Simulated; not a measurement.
The cell of Li₃ClO (Pm-3m, No. 221). Origin of the cell: the input geometry of an electronic-structure calculation (not necessarily at equilibrium).

```yaml
crystal:
  lattice:
    - [3.90834, 0.00000, 0.00000]
    - [0.00000, 3.90834, 0.00000]
    - [0.00000, 0.00000, 3.90834]
  atoms:
    - { symbol: Li, position: [0.00000, 0.50000, 0.50000] }
    - { symbol: Li, position: [0.50000, 0.00000, 0.50000] }
    - { symbol: Li, position: [0.50000, 0.50000, 0.00000] }
    - { symbol: Cl, position: [0.00000, 0.00000, 0.00000] }
    - { symbol: O, position: [0.50000, 0.50000, 0.50000] }
```

Bond valence s = exp((R0 − d)/b), R0 fitted to published crystal structures with b = 0.37 Å; R0 in Å: Li+–Cl 1.904; Li+–O 1.449.

### Calculate the bond-valence sums (anions within 5 Å).

| site | x, y, z | formal valence | bond-valence sum | difference |
| --- | --- | --- | --- | --- |
| Li1 | 0.000, 0.500, 0.500 | +1 | 0.91 | -0.09 |
| Cl1 | 0.000, 0.000, 0.000 | −1 | 1.19 | 0.19 |
| O1 | 0.500, 0.500, 0.500 | −2 | 1.54 | -0.46 |

The global instability index (root mean square of the differences over all atoms) is 0.23 v.u.: above 0.2, which by the usual rule of thumb marks a strained structure, or a parameter that doesn't suit the bond. The cell was not relaxed for this table, and a volume that is off by a few per cent shifts all sums together.

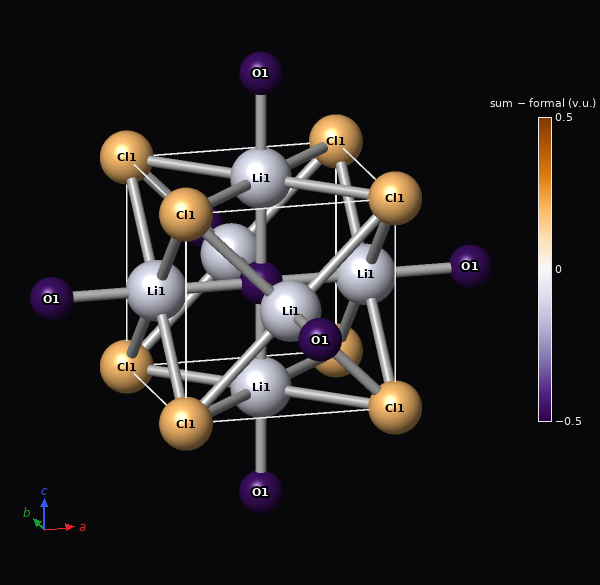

Atoms coloured by sum less the size of the formal valence, view slightly off an axis.

Cost: the LDA single point behind this (5 atoms in its input) took 1.1 s of wall time on one thread (processor not recorded). The program was a development build.
